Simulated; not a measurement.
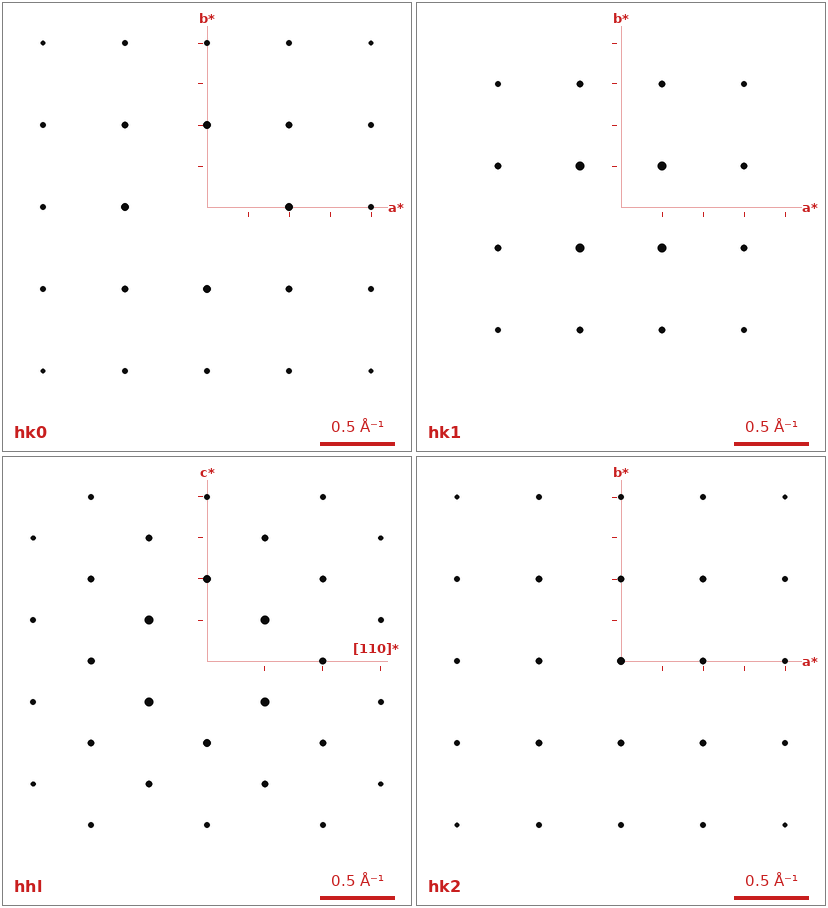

Four undistorted layers of reciprocal space, calculated for a single crystal (X-rays, kinematic |F|², B = 0.5 Å²). Tick marks count the reciprocal lattice steps of the conventional cell along each axis.

Question: Read the reciprocal cell and give the direct cell.

Answer: a* = 0.281, b* = 0.281, c* = 0.281 Å⁻¹; the cell is cubic with a = 3.56 Å.

Question: List the systematic absences.

Answer: Reflections are present only under these conditions. hkl: h + k = 2n, h + l = 2n; hk0: h = 2n, k = 2n; hhl: h + l = 2n; h00: h = 2n. The lattice is face-centred (F).

Question: Which space groups fit?

Answer: The intensities have Laue symmetry m-3m (the hk0 layer shows 4mm, hk1 shows 4mm). With these conditions the candidates are F432 (No. 209), F-43m (No. 216), Fm-3m (No. 225). Diffraction geometry alone does not choose among them; the structure has Fm-3m. The compound is Ni. Structure: the input geometry of an electronic-structure calculation (not necessarily at equilibrium).

Cost: the run behind this (2 atoms in its input) took 7.2 s of wall time on 2 threads of Intel Xeon 6975P-C (Granite Rapids), with a peak memory of 0.57 GiB. The host was shared, so the time is rough. The program was a development build.
